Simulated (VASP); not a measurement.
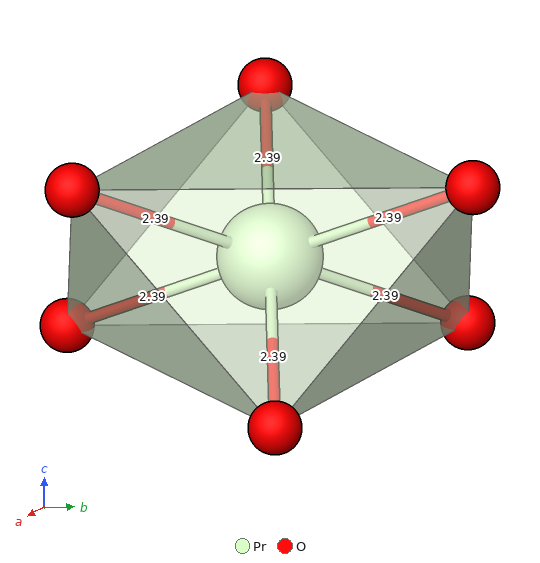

Coordination of Pr in PrCuO2 (R-3m); bond lengths in Å. Shape measures S are computed against regular polyhedra or, for capped shapes, the nearer of the equal-edge and equal-bond forms. Origin: an entry of the Crystallography Open Database, as set up for an electronic-structure calculation.

**Name the coordination polyhedron and say how regular it is.**

PrO6: a strongly distorted octahedron (coordination number 6, S = 3.27; next best trigonal prism, S = 17.7).

**Does the central atom sit at the centroid of its ligands?**

Yes, to within 0.01 Å; the site symmetry is -3m.

Timing: the PBE single point behind this (4 atoms in its input) took 13 min on one MPI rank of AMD EPYC 9R45 (Zen 5). Launch command: `mpirun -np 1 vasp_std > vasp.out`. The host was shared, so the time is rough.
